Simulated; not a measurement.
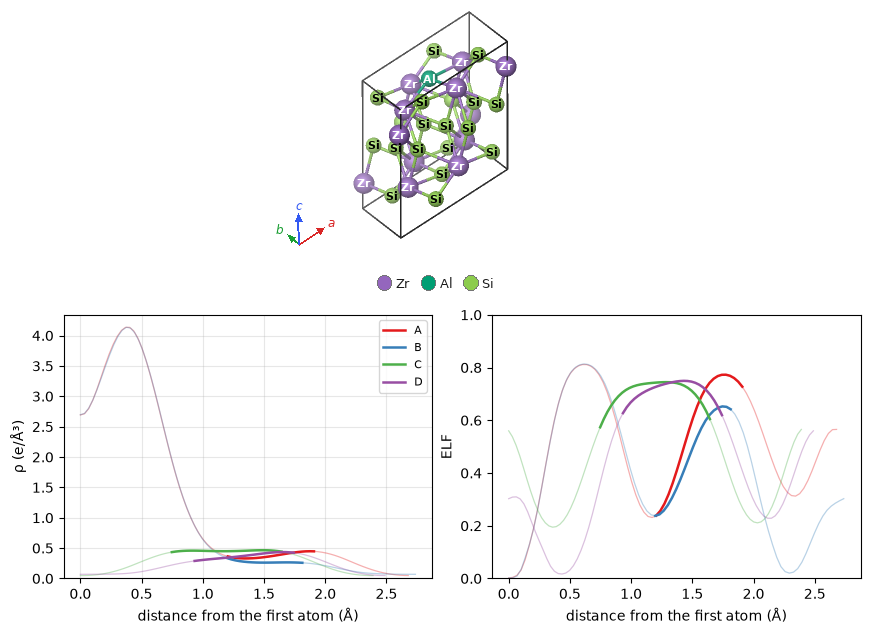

Figure. Zr10AlSi19 (cell with a defect). Valence charge density (pseudo) and electron localisation function along straight lines between neighbouring atoms. Thin, pale parts lie inside the atomic spheres. The structure is drawn too.

Computed without spin polarisation.

These are results of DFT PBE, scalar-relativistic, plane waves, PAW, not measurements.

Core electrons are frozen (PAW), and the valence fields are smoothed inside the atomic spheres.

**Which curve belongs to which contact (Al–Si, Si–Si, Zr–Al and Zr–Si)? The first atom named is at distance zero.**

Curve A: Zr–Si (2.68 Å): the density is about 0.33 e/Å³ at the midpoint; the ELF peaks at about 0.75 in the valence shell of Si, 0.9 Å from its nucleus, and is about 0.35 at the midpoint. Curve B: Zr–Al (2.74 Å): ρ is about 0.27 e/Å³ halfway; the ELF peaks at about 0.65 in the valence shell of Al, 1.0 Å from its nucleus, and is about 0.35 at the midpoint. Curve C: Si–Si (2.39 Å): ρ at the midpoint is about 0.45 e/Å³; the ELF peaks at about 0.75 between the atoms. Curve D: Al–Si (2.49 Å): the density is about 0.35 e/Å³ at the midpoint; the ELF peaks at about 0.75 in the valence shell of Si, 1.1 Å from its nucleus, and is about 0.75 at the midpoint.

Cost: the PBE relaxation behind this (30 atoms in its input) took 4.5 min of wall time on 4 threads of Arm Neoverse V2, with a peak memory of 2 GiB. The command was `dft run input.yaml --threads 4 --pin off --max-ram 10240MiB --backend cpu --events-out ev --progress --plain --runs-dir out`. The host was shared, and the program was a development build.
